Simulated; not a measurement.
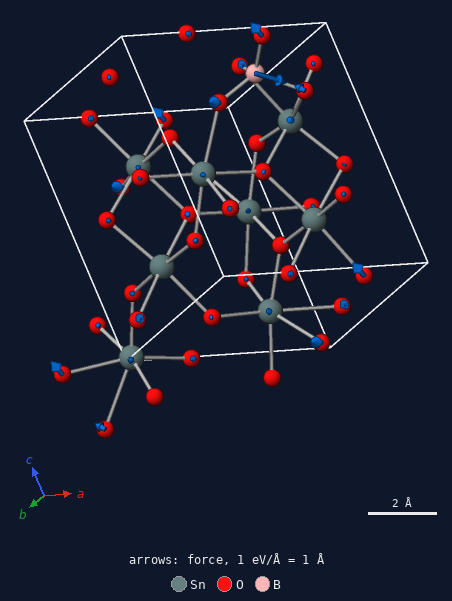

Starting geometry of a defect cell of composition Sn₈BO₁₆ (cell charge +3) with the computed forces as blue arrows. The picture is a ball-and-stick view of the cell of the calculation, seen from a free direction.

Case: B interstitial, charge +3, atoms relaxed at the host's cell.

Theory: DFT PBE, scalar-relativistic, plane waves, PAW.

Input file:
```yaml
crystal:
  lattice:
    - [-4.8265175878, -4.8283675482, 0.0]
    - [-4.8265175878, 4.8283675482, 0.0]
    - [4.8265175878, 0.0, -6.4763333621]
  atoms:
    - { symbol: Sn, position: [0.113924002, 0.6109264119, 0.2493907306] }
    - { symbol: Sn, position: [0.8801034929, 0.3910251246, 0.7344567293] }
    - { symbol: Sn, position: [0.6339632724, 0.139718271, 0.2493961592] }
    - { symbol: Sn, position: [0.3528170709, 0.8446739772, 0.73445645] }
    - { symbol: Sn, position: [0.7330632582, 0.7588898474, 0.4964446395] }
    - { symbol: Sn, position: [0.4818142025, 0.5200029162, 0.0113832693] }
    - { symbol: Sn, position: [0.2618610668, 0.2387989486, 0.4964433903] }
    - { symbol: Sn, position: [0.0280531275, -0.007362151, 0.0113797942] }
    - { symbol: O, position: [0.430994264, 0.7394490662, 0.4951183027] }
    - { symbol: O, position: [0.1758504857, 0.4942056161, -0.0059410004] }
    - { symbol: O, position: [0.9576827398, 0.2430981556, 0.4991621874] }
    - { symbol: O, position: [0.7027247752, 0.05200524, -0.0192009673] }
    - { symbol: O, position: [0.1337079725, 0.3101894923, 0.2507082273] }
    - { symbol: O, position: [0.8196874093, 0.0898815878, 0.7577872307] }
    - { symbol: O, position: [0.6300854871, 0.8328395418, 0.2467205538] }
    - { symbol: O, position: [0.3790375779, 0.5560720192, 0.7517595425] }
    - { symbol: O, position: [0.115093413, 0.9151322812, 0.2467147978] }
    - { symbol: O, position: [0.871152429, 0.6969354531, 0.7517719205] }
    - { symbol: O, position: [0.6154441552, 0.4417696151, 0.2507080711] }
    - { symbol: O, position: [0.4403525851, 0.1729366817, 0.7601739275] }
    - { symbol: O, position: [0.0399537819, 0.7573369765, 0.4991587699] }
    - { symbol: O, position: [0.7773470711, 0.4318813174, -0.016381243] }
    - { symbol: O, position: [0.5625991825, 0.2569314123, 0.4951123792] }
    - { symbol: O, position: [0.3166936431, 1.0011022028, -0.0059330143] }
    - { symbol: B, position: [0.6800494273, 0.1869241727, 0.872857545] }
  host:
    lattice:
      - [4.8265175878, 0.0, 0.0]
      - [0.0, 4.8283675482, 0.0]
      - [0.0, 0.0, 3.2381666811]
    atoms:
      - { symbol: Sn, position: [0.5, 0.5, 0.5] }
      - { symbol: Sn, position: [0.0, 0.0, 0.0] }
      - { symbol: O, position: [0.3064962477, 0.3066616288, 0.0] }
      - { symbol: O, position: [0.8064962477, 0.1933383712, 0.5] }
      - { symbol: O, position: [0.1935037523, 0.8066616288, 0.5] }
      - { symbol: O, position: [0.6935037523, 0.6933383712, 0.0] }
total_charge: 3
basis:
  ecutwfc: 420
  xc_grid: 2
kpoints:
  mp_grid: { grid: [3, 3, 3], shift: [0.0, 0.0, 0.0] }
hamiltonian:
  xc: pbe
scf:
  occupations: { method: gaussian, width: 0.01 }
output:
  forces: true
  stress: false
  eigenvalues: true
  charged_corrections:
    defect_position: [0.6875, 0.1875, 0.875]
    epsilon: [[14.0283, 0.0, 0.0], [0.0, 14.0284, 0.0], [0.0, 0.0, 10.8953]]
  write_density: true
  write_potential: true
  elf: true
  volumetric_format: npy
relax:
  adjacent_minimum: "off"
  f_tol: 0.025
  max_steps: 45
```

Launched with:
```bash
dft run input.yaml --threads 4 --pin off --max-ram 10240MiB --backend cpu --events-out ev --progress --plain --runs-dir out
```

Q: What follows when this structure is relaxed?

A: It isn't relaxed: the largest force vector, on B25, is 1.13 eV/Å. The final displacements follow the starting forces only in part (cosine between the two patterns 0.81). After 3 geometry steps the energy has fallen by 48.4 meV per cell of the calculation. Largest force component: 0.89 eV/Å at the start, 0.021 eV/Å at the end. The largest move is that of B25, 0.038 Å along +a. Largest moves by element: B 0.038 Å, O 0.029 Å, Sn 0.006 Å. The cell doesn't change. Some distances before and after: O14–B25 1.562 → 1.513 Å, O12–B25 1.482 → 1.512 Å, Sn3–O12 2.247 → 2.220 Å, Sn5–O14 2.197 → 2.221 Å. Among the angles between lasting bonds that change: O12–B25–O20 106.3° → 103.2°, Sn8–O12–B25 96.1° → 93.6°, Sn7–O20–B25 128.8° → 126.7°. The run took 95 s on 4 threads of Arm Neoverse V2 (shared host), peak memory 1.3 GiB.

Limits of the set-up: the periodic images lie only 6.8 Å apart, so the values are limited by the cell's size; the cell is charged, on a uniform background, and energies carry no finite-size correction.
